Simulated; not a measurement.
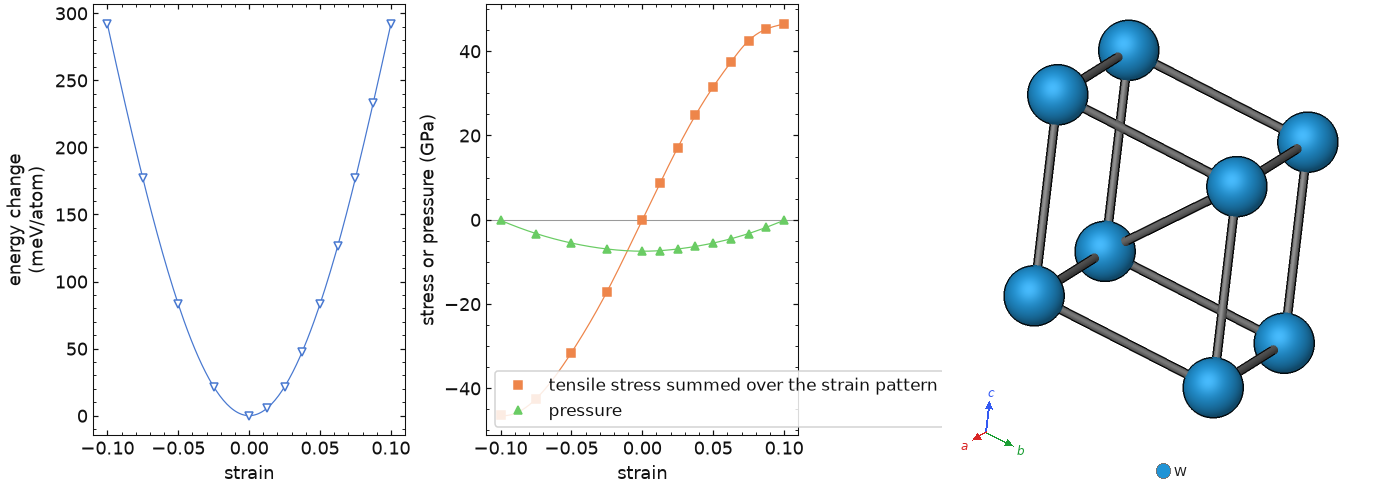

Figure. Energy change, tensile stress summed over the strain pattern and pressure against strain for W, space group Im-3m (No. 229). The cell is drawn beside the plot.

The points at strain −0.075, −0.025, 0.05 and 0.1 follow from computed ones by symmetry.

The energy rises on both sides of the starting structure, which is therefore a minimum along this path. The energy change is 292 meV/atom at strain −0.1000 and 292 meV/atom at 0.1000; the lowest computed point is at strain 0.0000 (0 meV/atom), in a single well. The tensile stress summed over the strain pattern rises from −46.4 GPa at strain −0.1000 to 46.4 GPa at 0.1000, and changes sign near 0.000. The pressure goes from −0.132 GPa at strain −0.1000 to −0.132 GPa at 0.1000, not monotonically, with a low of −7.474 GPa at 0.0000. The slope of tensile stress is 689 GPa.

Method: homogeneous strain of a crystal along one Voigt pattern with engineering shear, fractional coordinates fixed, by plane-wave density functional theory with PAW datasets, free energies less that of the undisturbed cell, pressure positive in compression; scalar-relativistic. Level: r2SCAN, no spin polarisation.

- wave cutoff: 500 eV
- k mesh: 20×20×20
- occupations: Gaussian
- smearing width: 0.15 eV
- k shift: (0, 0, 0) (mesh steps)
- start: as given
- strain pattern: (1, -1, 0, 0, 0, 0) (xx yy zz yz xz xy with engineering shear)

The given structure:
```yaml
crystal:
  lattice:
    - [-1.59730, 1.59730, 1.59730]
    - [1.59730, -1.59730, 1.59730]
    - [1.59730, 1.59730, -1.59730]
  atoms:
    - { symbol: W, position: [0.00000, 0.00000, 0.00000] }
```

Caveats: reference crystal is not relaxed.

Cost: 9 of the runs behind this (r2SCAN single point) took 6.5 to 25 s of wall time each (median 18 s), on one thread of AMD EPYC 7R43 (Zen 3) or Arm Neoverse V1. Launch command: `dft run input.yaml --threads 1 --pin off --max-ram 2560MiB --backend cpu --events-out ev --progress --plain --runs-dir out`. The hosts were shared, and the program was a development build.
